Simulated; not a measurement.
Er

```cif
data_structure
_symmetry_space_group_name_H-M 'P 1'
_symmetry_Int_Tables_number 1
_cell_length_a 3.5588
_cell_length_b 3.5588
_cell_length_c 5.5874
_cell_angle_alpha 90.000
_cell_angle_beta 90.000
_cell_angle_gamma 120.000
_cell_volume 61.28
loop_
_atom_site_label
_atom_site_type_symbol
_atom_site_fract_x
_atom_site_fract_y
_atom_site_fract_z
_atom_site_occupancy
Er1 Er 0.66667 0.33333 0.75000 1
Er2 Er 0.33333 0.66667 0.25000 1
```

Space group P6₃/mmc; computed pressure about 3 GPa in this cell; the SCF solution may not be the lowest one; no Hubbard U on the f states and no spin–orbit coupling; the program warned that a lower state may break the symmetry and an open shell was started evenly filled; spin-polarised.

Level of theory: Kohn-Sham DFT of a periodic cell, PBE, built-in PAW.

The density is the valence pseudo-density of a PAW calculation; it isn't the true density close to the nuclei.

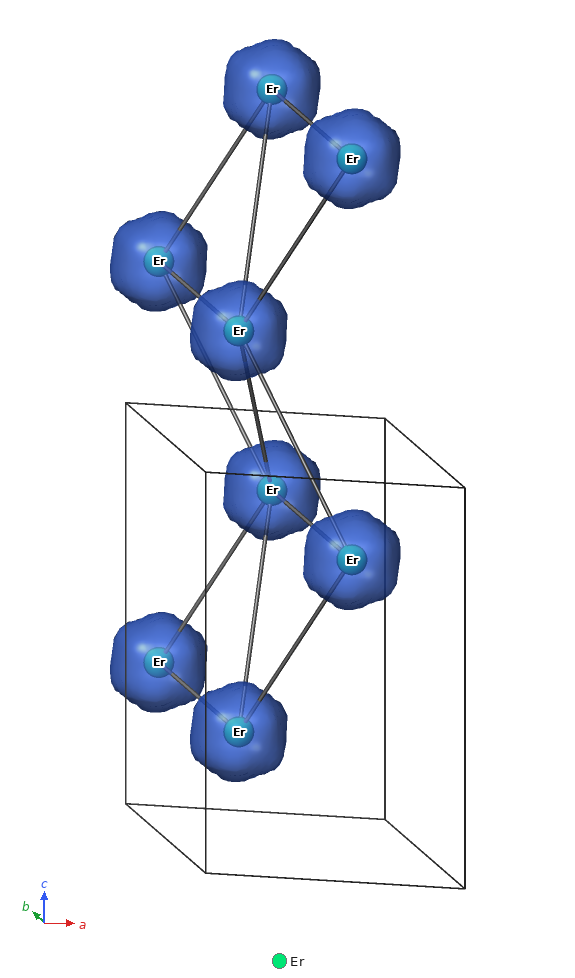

Figure 1. Isosurfaces of the magnetisation density (up minus down) at +0.5 (blue) and −0.5 e/Å³ (red), seen slightly off an axis. Sticks mark near contacts.

Describe the spin distribution.

The spin density sits on Er: +2.5 μB (×2) in one cell of 2 atoms: parallel moments (a ferromagnetic arrangement) in this solution. The cell of the calculation (2 atoms) carries 4.8 μB of net spin moment. Only one sign reaches the isovalue.

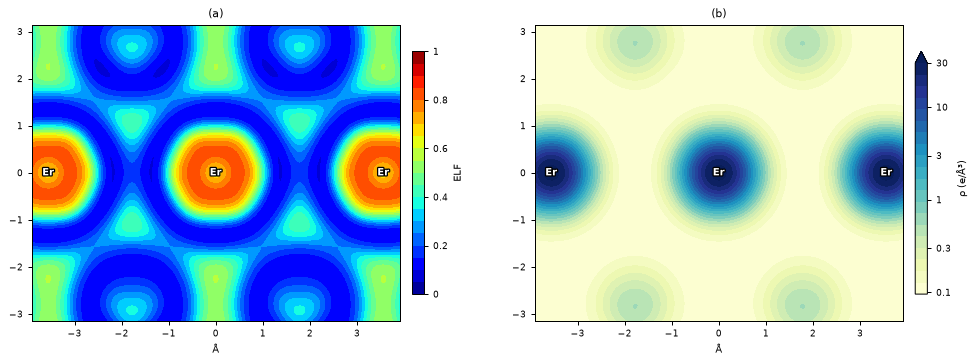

Figure 2. (a) ELF; (b) valence charge density (pseudo) on the (100) plane of the conventional cell.

Read the bonding off the picture.

The section cuts through Er sites.
Er–Er (3.56 Å): ρ is about 0.1 e/Å³ halfway; the ELF is about 0.20 at the midpoint (no shared electron pair shows on this line).
Between the atoms the lowest density in this plane is 0.1 e/Å³.
The features right at Er lie inside the PAW spheres, where the map follows smoothed inner orbitals and isn't to be read closely.

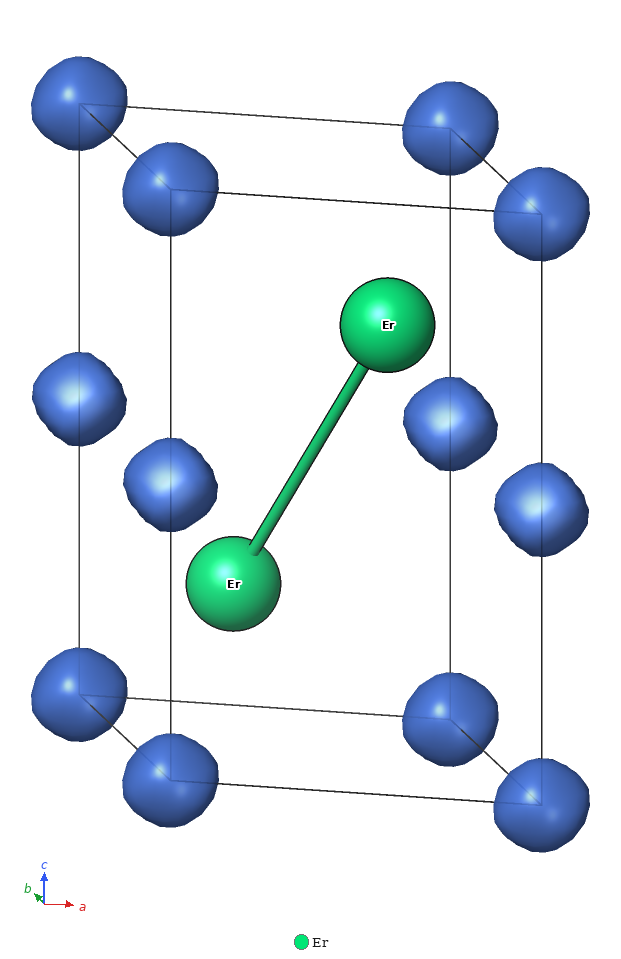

Figure 3. Isosurface of the ELF at 0.65 (blue), seen slightly off an axis. Only the valence region is drawn (cores and ρ < 0.01 e/Å³ removed). Sticks mark near contacts.

Where are the electrons localised?

At this value the surface marks out two pockets between the atoms, centred on no nucleus (multi-centre or interstitial), counted in one cell of 2 atoms. Any copies at cell faces, edges or corners count once. There are no localised bonds or lone pairs at this value. Profiles from the grid: Er–Er (3.47 Å): the ELF is about 0.15 at the midpoint (no localised pair shows between them).

A run of the PBE single point behind this (2 atoms in its input) took 2.6 min on one thread of Intel Xeon at 2.3 GHz, with a peak memory of 0.66 GiB. The command was `dft run input.yaml --threads 1 --pin off --max-ram 3584MiB --backend cpu --events-out ev --progress --plain --runs-dir out`. The host was shared with other jobs. The program was a development build.
